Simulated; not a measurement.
The coordinates of a crystal:

```xyz
8
Lattice="5.7151 0.0000 0.0000 0.0000 5.7151 0.0000 0.0000 0.0000 5.7151" Properties=species:S:1:pos:R:3 pbc="T T T"
In    0.0000    0.0000    0.0000
Sb    1.4288    1.4288    1.4288
In    0.0000    2.8575    2.8575
Sb    1.4288    4.2863    4.2863
In    2.8575    0.0000    2.8575
Sb    4.2863    1.4288    4.2863
In    2.8575    2.8575    0.0000
Sb    4.2863    4.2863    1.4288
```

Q: Describe what this structure looks like.

A: The formula is InSb. It is face-centred cubic, space group F-43m (No. 216). The prototype is zinc blende (sphalerite type). Cell content 4 In, 4 Sb; Z = 4. Each In atom has four Sb in a tetrahedral arrangement at 2.47 Å around it. Sb is linked to four In in a tetrahedral arrangement at 2.47 Å. The bonds build a three-dimensional framework.

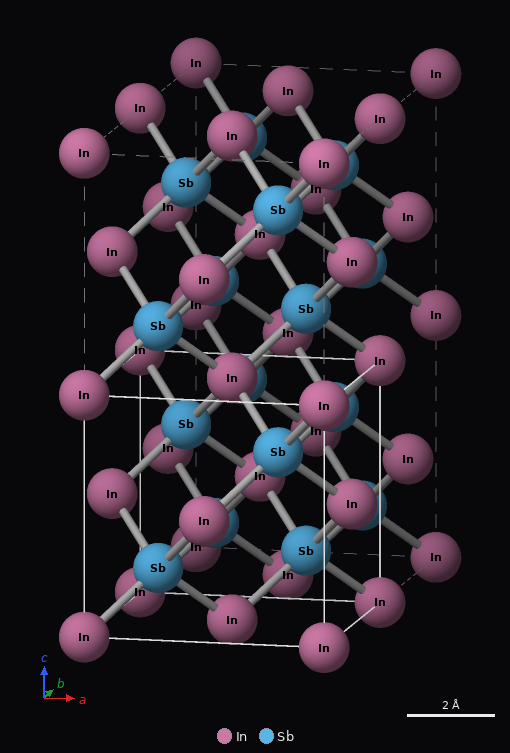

The figure gives a ball-and-stick picture of the atoms, viewed slightly off an axis. A block of 1×2×2 cells is shown, with one conventional unit cell in solid outline. Colours: indium pink, antimony blue.

The model was built from a structure as deposited in the Crystallography Open Database. It was relaxed with DFT LDA, scalar-relativistic, plane waves, PAW under a constraint or pressure on the cell, so some stress remains.

At this level of theory the cell isn't at rest (compressed, at 40 GPa), so its distances can differ from those at equilibrium, the more so the softer the solid.

Time and hardware: the LDA cell relaxation behind this (2 atoms in its input) took 93 s on one thread of Intel Xeon Platinum 8375C (Ice Lake), with a peak memory of 0.47 GiB. Launch command: `dft run input.yaml --threads 1 --pin off --max-ram 3072MiB --backend cpu --events-out ev --progress --plain --runs-dir out`. The host was shared, so the time is rough. The program was a development build.
